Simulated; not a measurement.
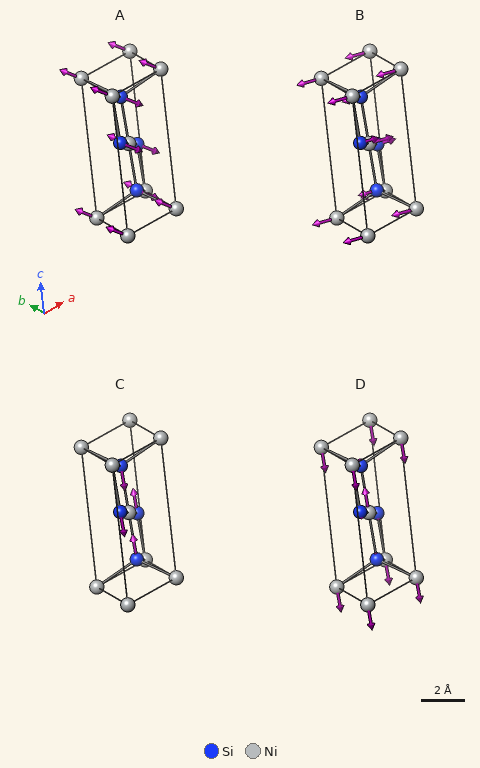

Four modes of a crystal of Si2Ni at the zone centre of a doubled cell, in no order (one member of each degenerate set). The purple arrows are the displacements of the atoms (eigenvector over the root of the mass), of arbitrary overall length and sign. A ball-and-stick model of the cell of the calculation, seen slightly off an axis.

These are results of DFT PBEsol, scalar-relativistic, plane waves, PAW, not measurements. (plane-wave cutoff 420 eV; k-point mesh 12 × 12 × 14; occupations gaussian; smearing width 0.15 eV; no spin polarisation)

Rank the modes by frequency, softest first.

B (102 cm⁻¹), D (265 cm⁻¹), A (309 cm⁻¹), C (390 cm⁻¹). B, doubly degenerate: All motion is along [2 −1 0] of the drawn cell; atoms of one kind move against one another, with no net shift of any sublattice; it mainly bends the Ni–Si bonds; the kinetic energy is shared as Ni 68 %, Si 32 %. D, non-degenerate: All motion is along [1 1 −3] of the drawn cell; atoms of one kind move against one another, with no net shift of any sublattice; it stretches short Ni–Si bonds (2.33 Å); the kinetic energy is shared as Ni 99 %, Si 1 %. A, triply degenerate: The Si sublattice moves against the Ni sublattice, along [3 −1 −1] of the drawn cell; the kinetic energy is shared as Si 51 %, Ni 49 %. C, non-degenerate: The Ni atoms stay at rest; all motion is along [1 1 −3] of the drawn cell; atoms of one kind move against one another, with no net shift of their sublattice; it stretches short Ni–Si bonds (2.33 Å). The crystal is metallic in this run.

Limits of the set-up: an element that often carries a moment was run without spin polarisation.

Timing: the PBEsol phonon run behind this took 17 min on 2 threads of Arm Neoverse N1, with a peak memory of 2.3 GiB. Launch command: `dft run input.yaml --threads 2 --pin off --max-ram 5120MiB --backend cpu --events-out ev --progress --plain --runs-dir out`. The host was shared with other jobs. The program was a development build.
